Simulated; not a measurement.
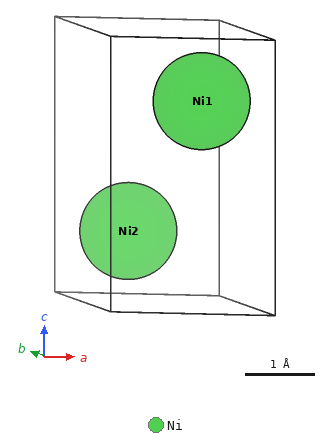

**Figure 1.** The structure (spheres-only view of the cell of the calculation, seen slightly off an axis; atoms are numbered from 1 in the order of the input). An atom can appear more than once, as a periodic image.

## What a change does: single-point calculation on Ni

System: Ni (2 atoms in the cell).
Method of run A: Kohn-Sham DFT of a periodic cell, PBE, built-in PAW, spin-polarised.

The structure derives from a Materials Project entry. Text and figures count atoms from 1; the logs count them from 0 in places.

### Input, run A
```yaml
crystal:
  lattice:
    - [2.4480228978, 0.0, 0.0]
    - [-1.2240114489, 2.1200500186, 0.0]
    - [0.0, 0.0, 4.07280757]
  atoms:
    - { symbol: Ni, position: [0.6666666667, 0.3333333333, 0.75], spin: 1.0 }
    - { symbol: Ni, position: [0.3333333333, 0.6666666667, 0.25], spin: -0.5 }
hamiltonian:
  xc: pbe
  pseudopotentials: { kind: paw }
magnetization:
  spin_polarized: true
kpoints:
  mp_grid: { grid: [12, 12, 7] }
scf:
  occupations: { method: fermi_dirac, width: 0.05 }
output:
  forces: true
  stress: true
  eigenvalues: true
```

Command:
```bash
dft run input.yaml --threads 2 --pin off --max-ram 5632MiB --backend cpu --events-out ev --progress --plain --runs-dir out
```

Hardware: 2 threads of Arm Neoverse V1, 24 GiB of memory available, shared host.

### Output, shortened to warnings, some set-up lines, iterations and results (run A)
```
Basis set: ecut = 420 eV, 391 PW (Γ), exchange–correlation on 36×36×60 points (8 copies of the dense FFT grid, shifted against one another)
Symmetry: 12 space group operations
k-points: 76 of 1008 (time reversal used)
Initial density: superposition of atomic densities (chi_scale 0.1, normalization cell)
[...]
SCF iter   1: F=—  HF=-11678.072420 eV  |F-HF|=—  |Δ(HF+E_count)|=         —  Δρ=1.75e-1 (↑1.11e-1 ↓1.75e-1)  dr2=1.19e0  dr2_m=3.72e0  M=1.635 μB ∫|m|=1.705 μB  β_m=0.30  …
SCF iter   2: F=—  HF=-11677.767359 eV  |F-HF|=—  |Δ(HF+E_count)|=   3.05e-1  Δρ=1.04e-1 (↑1.04e-1 ↓9.46e-2)  dr2=2.62e-2  dr2_m=1.89e0  M=1.579 μB ∫|m|=1.672 μB  β_m=0.53  …
SCF iter   3: F=—  HF=-11679.577274 eV  |F-HF|=—  |Δ(HF+E_count)|=    1.81e0  Δρ=8.16e-2 (↑3.80e-2 ↓8.16e-2)  dr2=1.22e0  dr2_m=2.74e-1  M=1.573 μB ∫|m|=1.711 μB  β_m=0.48  …
SCF iter   4: F=—  HF=-11679.339352 eV  |F-HF|=—  |Δ(HF+E_count)|=   2.38e-1  Δρ=2.78e-2 (↑1.04e-2 ↓2.78e-2)  dr2=1.24e-1  dr2_m=4.39e-2  M=1.371 μB ∫|m|=1.542 μB  β_m=0.54  …
SCF iter   5: F=—  HF=-11679.363647 eV  |F-HF|=—  |Δ(HF+E_count)|=   2.43e-2  Δρ=3.36e-2 (↑5.41e-3 ↓3.36e-2)  dr2=2.12e-1  dr2_m=4.51e-2  M=1.344 μB ∫|m|=1.514 μB  β_m=0.56  …
SCF iter   6: F=—  HF=-11679.381616 eV  |F-HF|=—  |Δ(HF+E_count)|=   1.80e-2  Δρ=1.23e-2 (↑1.23e-2 ↓1.10e-2)  dr2=1.88e-3  dr2_m=2.60e-2  M=1.296 μB ∫|m|=1.460 μB  β_m=0.54  …
SCF iter   7: F=—  HF=-11679.384015 eV  |F-HF|=—  |Δ(HF+E_count)|=   2.40e-3  Δρ=1.59e-3 (↑6.44e-4 ↓1.59e-3)  dr2=1.74e-4  dr2_m=1.40e-4  M=1.295 μB ∫|m|=1.466 μB  β_m=0.62  …
SCF iter   8: F=—  HF=-11679.384249 eV  |F-HF|=—  |Δ(HF+E_count)|=   2.34e-4  Δρ=3.32e-4 (↑3.32e-4 ↓2.61e-4)  dr2=6.47e-6  dr2_m=1.38e-5  M=1.300 μB ∫|m|=1.471 μB  β_m=0.81  …
SCF iter   9: F=—  HF=-11679.384258 eV  |F-HF|=—  |Δ(HF+E_count)|=   9.03e-6  Δρ=2.34e-4 (↑2.34e-4 ↓1.34e-4)  dr2=1.29e-5  dr2_m=1.37e-6  M=1.300 μB ∫|m|=1.471 μB  β_m=0.71  …
SCF iter  10: F=—  HF=-11679.384255 eV  |F-HF|=—  |Δ(HF+E_count)|=   3.38e-6  Δρ=4.47e-5 (↑2.82e-5 ↓4.47e-5)  dr2=5.78e-7  dr2_m=2.44e-8  M=1.300 μB ∫|m|=1.470 μB  β_m=0.72  …
SCF iter  11: F=—  HF=-11679.384255 eV  |F-HF|=—  |Δ(HF+E_count)|=   1.46e-8  Δρ=7.82e-6 (↑4.00e-6 ↓7.82e-6)  dr2=7.39e-9  dr2_m=2.27e-9  M=1.300 μB ∫|m|=1.470 μB  β_m=0.86  …
SCF iter  12: F=-11679.384255 eV  HF=-11679.384255 eV  |F-HF|=2.90e-8  |Δ(HF+E_count)|=   1.56e-8  Δρ=1.04e-5 (↑5.61e-6 ↓1.04e-5)  dr2=3.20e-8  dr2_m=1.45e-9  M=1.300 μB …
SCF 1 converged in 12 iterations: F = -11679.384255 eV  dr2 = 3.20e-8
SCF converged after 12 iterations
Magnetization: 1.2996 μB (18.6498 up, 17.3502 down)
Absolute magnetization: 1.4718 μB (∫|ρ↑−ρ↓|, with the PAW one-centre terms)
Spin contamination: 0.0135 ħ² per cell (⟨S²⟩ above its minimum at these occupations)
Per-site moments (μB) at R_I (Å): [(0.6873177676122942, 1.0098094453565998), (0.6873012206913968, 1.0098094453565998)]
Free energy (F): -11679.384255 eV
Harris-Foulkes:  -11679.384255 eV  (|F-HF|=2.90e-8)
Internal energy: -11679.349896 eV  (E = F + TS)
E sigma→0 (E₀):  -11679.367075 eV
Entropy (-TS):   -0.034359 eV (-17.179 meV/atom)
Fermi energy:    18.879856 eV
--- Per-component energies (eV) ---
  E_band       = -546.286358
  E_kinetic    = 565.433940
  E_local      = -6779.504547  (includes V_loc(G=0)·N_el)
  E_nonlocal   = 1270.757170
  E_hartree    = 2832.846918
  E_xc         = -170.194435
  E_vxc        = -219.508882  (∫ρ·V_xc dr)
  E_paw        = -3258.816205  (= ΣΔE_a)
  E_vpaw       = -1049.176221  (= ΣTr[D̂ρ^β])
  E_aug_tail   = 0.001022  (compensation charges beyond the density's cutoff)
  E_ewald      = -6139.873759
  E_smearing   = -0.034359  (= −TS)
  E_closure    = 0.000000  (closes the sum)
  Σ components = -11679.384255   (vs F -11679.384255, Δ=0.00e0)
--- Forces (eV/Å), atoms counted from 1 ---
  atom   1  Ni    -0.00000000    -0.00000000     0.00000000
  atom   2  Ni    -0.00000000     0.00000000     0.00000000
  max |Σ_I F_I| component: 9.25e-18 eV/Å
--- Stress (GPa, compression-positive) ---
        8.613386       0.000000       0.000000
       -0.000000       8.613386       0.000000
        0.000000       0.000000       4.649109
  P = ⅓ Tr σ = 7.2920 GPa (72.920 kbar)
```

For run B the input was changed thus:
```diff
-    - { symbol: Ni, position: [0.3333333333, 0.6666666667, 0.25], spin: -0.5 }
+    - { symbol: Ni, position: [0.3333333333, 0.6666666667, 0.25], spin: -1.0 }
```

What does this change do to the results?

The energy is the same within 0.01 meV per atom. The net moment of the cell goes from 1.30 to −1.30 μB. The SCF takes 14 iterations against 12.

### Output, shortened to warnings, some set-up lines, iterations and results (run B)
```
WARN: the starting moments were not kept: 1 of 2 ended reversed and 1 kept their direction, counting a site from 0.1 of the cell's largest site moment. The largest reversed, site 0 (counted from 0, in the order of the report's site_moments_mub), started with +1.0 μB and closes at -6.9e-1 μB in its sphere. The starting moments cancel, and the net magnetisation is 1.3e0 μB in size, over 0.1 of its …
Basis set: ecut = 420 eV, 391 PW (Γ), exchange–correlation on 36×36×60 points (8 copies of the dense FFT grid, shifted against one another)
Symmetry: 12 space group operations
k-points: 76 of 1008 (time reversal used)
Initial density: superposition of atomic densities (chi_scale 0.1, normalization cell)
[...]
SCF iter   1: F=—  HF=-11677.672415 eV  |F-HF|=—  |Δ(HF+E_count)|=         —  Δρ=7.98e-2 (↑7.98e-2 ↓7.98e-2)  dr2=1.15e0  dr2_m=8.08e-1  M=-0.000 μB ∫|m|=1.012 μB  β_m=0.30  …
SCF iter   2: F=—  HF=-11677.506978 eV  |F-HF|=—  |Δ(HF+E_count)|=   1.65e-1  Δρ=5.30e-2 (↑5.30e-2 ↓5.30e-2)  dr2=2.70e-2  dr2_m=5.18e-1  M=-0.000 μB ∫|m|=0.925 μB  β_m=0.41  …
SCF iter   3: F=—  HF=-11678.378052 eV  |F-HF|=—  |Δ(HF+E_count)|=   8.71e-1  Δρ=4.12e-2 (↑4.11e-2 ↓4.12e-2)  dr2=4.32e-2  dr2_m=3.04e-1  M=-0.001 μB ∫|m|=0.806 μB  β_m=0.43  …
SCF iter   4: F=—  HF=-11679.185806 eV  |F-HF|=—  |Δ(HF+E_count)|=   8.08e-1  Δρ=1.79e-2 (↑1.74e-2 ↓1.79e-2)  dr2=9.46e-3  dr2_m=5.67e-2  M=-0.018 μB ∫|m|=0.628 μB  β_m=0.68  …
SCF iter   5: F=—  HF=-11679.490575 eV  |F-HF|=—  |Δ(HF+E_count)|=         —  Δρ=9.81e-2 (↑9.81e-2 ↓9.22e-2)  dr2=8.56e-3  dr2_m=1.75e0  M=-1.065 μB ∫|m|=1.124 μB  β_m=0.68  …
[... 5 lines ...]
SCF iter  11: F=—  HF=-11679.384254 eV  |F-HF|=—  |Δ(HF+E_count)|=   4.59e-5  Δρ=2.13e-4 (↑1.69e-4 ↓2.13e-4)  dr2=4.61e-6  dr2_m=6.35e-6  M=-1.299 μB ∫|m|=1.469 μB  β_m=0.74  …
SCF iter  12: F=—  HF=-11679.384255 eV  |F-HF|=—  |Δ(HF+E_count)|=   4.98e-7  Δρ=9.54e-5 (↑9.54e-5 ↓4.31e-5)  dr2=2.13e-6  dr2_m=2.87e-7  M=-1.300 μB ∫|m|=1.470 μB  β_m=0.73  …
SCF iter  13: F=—  HF=-11679.384255 eV  |F-HF|=—  |Δ(HF+E_count)|=   1.35e-7  Δρ=1.67e-5 (↑1.67e-5 ↓5.01e-6)  dr2=1.72e-8  dr2_m=1.84e-8  M=-1.300 μB ∫|m|=1.470 μB  β_m=0.87  …
SCF iter  14: F=-11679.384255 eV  HF=-11679.384255 eV  |F-HF|=6.06e-9  |Δ(HF+E_count)|=   1.41e-8  Δρ=5.18e-6 (↑5.18e-6 ↓1.08e-6)  dr2=6.93e-9  dr2_m=1.09e-9  M=-1.300 μB …
SCF 1 converged in 14 iterations: F = -11679.384255 eV  dr2 = 6.93e-9
WARN: the starting moments were not kept: 1 of 2 ended reversed and 1 kept their direction, counting a site from 0.1 of the cell's largest site moment. The largest reversed, site 0 (counted from 0, in the order of the report's site_moments_mub), started with +1.0 μB and closes at -6.9e-1 μB in its …
SCF converged after 14 iterations
Magnetization: -1.2996 μB (17.3502 up, 18.6498 down)
Absolute magnetization: 1.4718 μB (∫|ρ↑−ρ↓|, with the PAW one-centre terms)
Spin contamination: 0.0135 ħ² per cell (⟨S²⟩ above its minimum at these occupations)
Per-site moments (μB) at R_I (Å): [(-0.6873035633258332, 1.0098094453565998), (-0.6873194415026967, 1.0098094453565998)]
Free energy (F): -11679.384255 eV
Harris-Foulkes:  -11679.384255 eV  (|F-HF|=6.06e-9)
Internal energy: -11679.349896 eV  (E = F + TS)
E sigma→0 (E₀):  -11679.367075 eV
Entropy (-TS):   -0.034358 eV (-17.179 meV/atom)
Fermi energy:    18.879748 eV
--- Per-component energies (eV) ---
  E_band       = -546.290468
  E_kinetic    = 565.433304
  E_local      = -6779.522375  (includes V_loc(G=0)·N_el)
  E_nonlocal   = 1270.762549
  E_hartree    = 2832.861223
  E_xc         = -170.193749
  E_vxc        = -219.507974  (∫ρ·V_xc dr)
  E_paw        = -3258.818111  (= ΣΔE_a)
  E_vpaw       = -1049.177206  (= ΣTr[D̂ρ^β])
  E_aug_tail   = 0.001022  (compensation charges beyond the density's cutoff)
  E_ewald      = -6139.873759
  E_smearing   = -0.034358  (= −TS)
  E_closure    = -0.000000  (closes the sum)
  Σ components = -11679.384255   (vs F -11679.384255, Δ=0.00e0)
--- Forces (eV/Å), atoms counted from 1 ---
  atom   1  Ni     0.00000000    -0.00000000     0.00000000
  atom   2  Ni     0.00000000     0.00000000     0.00000000
  max |Σ_I F_I| component: 9.25e-18 eV/Å
--- Stress (GPa, compression-positive) ---
        8.614760       0.000000       0.000000
        0.000000       8.614760       0.000000
        0.000000       0.000000       4.650685
[...]
```

### The two runs side by side

```csv
quantity,run A,run B
outcome,converged,converged
free energy per atom (eV),−5839.6921,−5839.6921
"energy per atom, smearing taken to zero (eV)",−5839.6835,−5839.6835
gap on the mesh (eV),0.00,0.00
net moment of the cell (μB),1.30,−1.30
absolute moment of the cell (μB),1.47,1.47
pressure (GPa),7.29,7.29
largest force (eV/Å),0.000,0.000
SCF iterations,12,14
irreducible k-points,76,76
plane waves at Γ,391,391
wall time (shared host),7.2 s,8.5 s
```

For both runs: The cell is under a pressure of 7.3 GPa at this level, so it is not at its volume of zero pressure. For run B: Warnings: starting moments were lost or changed.
